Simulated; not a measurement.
Given this structure:

```xyz
4
Lattice="3.0855 -1.7814 2.2228 -0.0094 3.5792 2.2487 -3.1044 -1.7815 2.2487" Properties=species:S:1:pos:R:3 pbc="T T T"
Au   -0.0095   -1.7814    2.2357
Au    0.0000    0.0000    0.0000
Au   -1.5569    0.8989    2.2487
Au   -1.5664   -0.8825    4.4844
```

> Before looking at a picture, describe the arrangement of atoms.

The element is gold. Strictly the space group is C2/m (No. 12, within 0.01 Å). It is a distorted form of a face-centred cubic structure, space group Fm-3m (No. 225) within 0.45 Å: face-centred cubic (Cu type). The cell holds four atoms. Around each Au lie twelve Au in a distorted cuboctahedral arrangement at 2.86 to 3.10 Å. The bonds build a three-dimensional framework.

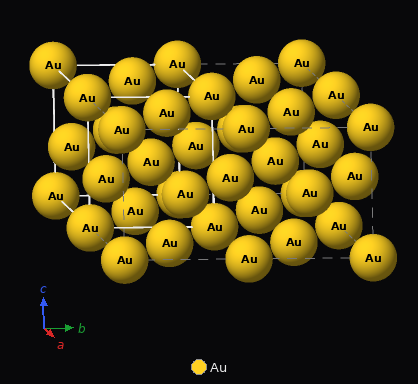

The crystal in a spheres-only representation, seen slightly off an axis. A block of 2×2×1 cells is shown, with one drawn cell (a repeat of the simulation cell) in solid outline.

Provenance: a structure based on an entry of the Materials Project. The cell was then strained or its atoms displaced on purpose. It was the input of a calculation with the program.

The PBE single point behind this took 2.6 s of wall time on 8 threads of Intel Xeon at 2.7 GHz, with a peak memory of 0.48 GiB. Command: `dft run input.yaml --threads 8 --pin off --max-ram 20480MiB --backend cpu --events-out ev --progress --plain --runs-dir out`. The host was shared, and the program was a development build.
